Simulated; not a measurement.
Run report: CoO, single-point calculation (part 3 of 3)

CoO (Fm-3m, 4 atoms in the cell); DFT LDA+U, non-collinear, scalar-relativistic, plane waves, PAW, Ueff = 2 eV on Co atom 1 d; Ueff = 2 eV on Co atom 3 d; cutoff 420 eV, 8×8×8 k-mesh, Gaussian smearing of 0.05 eV, non-collinear spins. The structure derives from an entry of the Crystallography Open Database. It belongs to a series of runs on one base structure; here: canted directions held.

Geometry of the input (Å; fractional positions):
```
0.0000  2.1315  2.1315
2.1315  0.0000  2.1315
4.2630  4.2630  0.0000
Co 0.0000  0.0000  0.0000
O  0.5000  0.5000  0.2500
Co 0.0000  -0.0000  0.5000
O  0.5000  0.5000  0.7500
```

Output, continued:
```
  k-point 259: bands = ["-82.6896", "-82.6894", "-79.6761", "-79.6760", "-46.9288", "-46.9287", "-46.0928", "-46.0927", "-46.0704", "-46.0703", "-43.7065", "-43.7064", "-43.3208", "-43.3206", "-43.2950", "-43.2949", "-5.1239", "-5.1239", "-4.5500", "-4.5500", "6.0817", "6.0817", "6.7360", "6.7360", "7.0944", "7.0944", "7.5664", "7.5664", "8.5008", "8.5008", "9.0830", "9.0831", "9.1036", "9.1036", "10.4838", "10.4839", "10.6571", "10.6572", "11.5967", "11.5967", "11.9033", "11.9034", "11.9547", "11.9548", "12.7483", "12.7485", "14.1848", "14.1849", "15.2343", "15.2344", "15.3182", "15.3183", "20.1786", "20.1786", "20.8862", "20.8862"]
Occupation matrices written to [file]
--- Löwdin populations: 4 sites ---
  site symbol       q [e]
     0     Co     15.8831
     1      O      6.9873
     2     Co     15.8831
     3      O      6.9873
  spilling = 0.005634 (of n_electrons = 46.000000)
--- Occupation matrices: 2 shells (run DFT+U table (all-electron-ortho-atomic); ε = 9.03e-3) ---
  Co0 d_3D: site group Oh (m-3m); on the run's cell D3d (-3m)
  Co0 d_3D spinor Tr n = 7.3596  λ = 0.093 0.171 0.171 0.971 0.971 0.994 0.994 0.998 0.998 0.999  [yz 0.33 (T2g 1.00) T2g(1.00)/A1g(1.00) | 2× x2-y2 0.49 (Eg 0.97) Eg(0.97)/Eg(1.00) | 2× xy 0.32 (T2g 0.97) T2g(0.97)/Eg(1.00) | 5× xy 0.20 (T2g 0.60) T2g(0.60)/Eg(0.80)]
  specified occupation → Co0 d_3D spinor: matrix, ‖Δ‖_F = 0.2359, Tr Δ = -0.5096, displaced = 0.2548, d_λ = 0.2331; orbital distance = 0.0396
  Co2 d_3D: site group Oh (m-3m); on the run's cell D3d (-3m)
  Co2 d_3D spinor Tr n = 7.3596  λ = 0.093 0.171 0.171 0.971 0.971 0.994 0.994 0.998 0.998 0.999  [yz 0.33 (T2g 1.00) T2g(1.00)/A1g(1.00) | 2× x2-y2 0.49 (Eg 0.97) Eg(0.97)/Eg(1.00) | 2× xy 0.32 (T2g 0.97) T2g(0.97)/Eg(1.00) | 5× xy 0.20 (T2g 0.60) T2g(0.60)/Eg(0.80)]
  specified occupation → Co2 d_3D spinor: matrix, ‖Δ‖_F = 0.2359, Tr Δ = -0.5096, displaced = 0.2548, d_λ = 0.2331; orbital distance = 0.0396
  Tr n, λ and their labels are of the run-group-symmetrised matrices; stabiliser: 48 of 48 elements of G0×{1,Θ} up to a turn of all spins (closed), max defect 3.7e-4 at τ = 1.9e-3
```

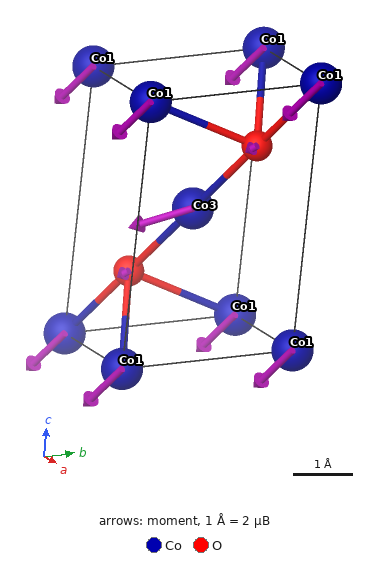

Magnetic moments of the sites as pink arrows (ball-and-stick view of the reduced cell, seen slightly off an axis; atoms are numbered from 1 in the order of the input); small moments hardly show. Site moments: Co1, Co3 (2.56 μB); O2, O4 (0.57 μB). They are counted near the atoms and needn't add up to the moment of the cell.

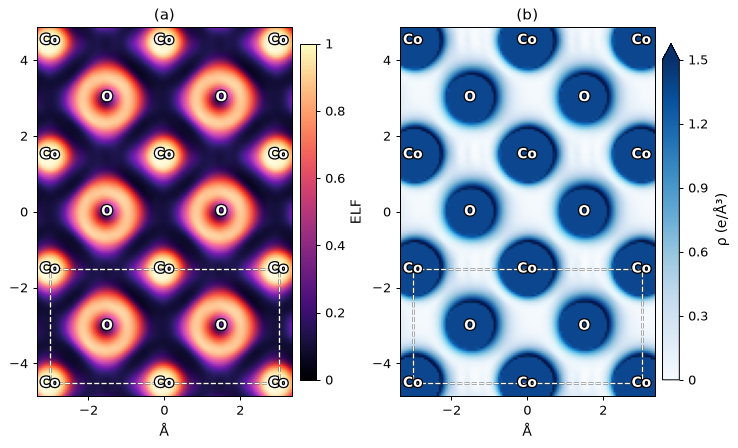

(a) electron localisation function; (b) valence electron density on the (110) plane of the calculation cell. Atoms in the plane: Co and O. Co–O (2.13 Å): ρ is about 0.42 e/Å³ halfway; the ELF is about 0.10 at the midpoint. Away from the nuclei the density in this plane falls to 0.11 e/Å³ at its lowest. The strong features right at Co lie inside the PAW spheres (semicore, d or f shells) and say nothing about bonding. The fields are those of the smooth PAW valence density.

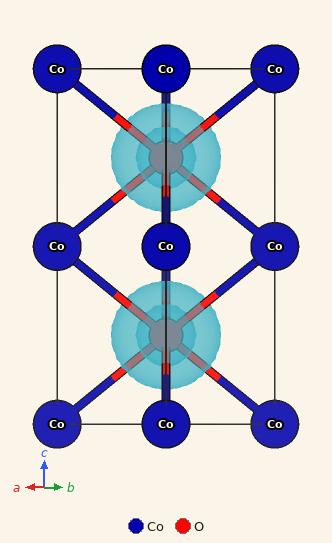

Isosurface of the ELF at 0.75 (cyan), seen along [110]. Only the valence region is drawn (cores and ρ < 0.01 e/Å³ removed). Sticks mark near contacts. The outline is the calculation cell. Along the contacts the grid gives the following. Co–O (2.13 Å): the ELF is about 0.10 at the midpoint.

Summary:

- outcome: converged
- space group (tolerance 0.01 Å): Fm-3m (225)
- electrons treated: 46
- free energy: −11231.0672 eV
- Fermi energy: 13.235 eV
- gap on the k-point mesh: 0.06 eV
- net moment of the cell: 5.74 μB
- integrated absolute moment: 5.94 μB
- pressure: −11.75 GPa
- largest force (length of the vector): under 0.001 eV/Å
- hardware: 2 threads of Intel Xeon (Granite Rapids), 16 GiB of memory available, shared host
- wall time: 2.3 min (CPU time 4.5 min)
- peak memory: 1.2 GiB

Notes on the run: the SCF threshold is looser than advised for the printed stress. The cell is under a tension of 11.7 GPa at this level, so it is not at its volume of zero pressure.
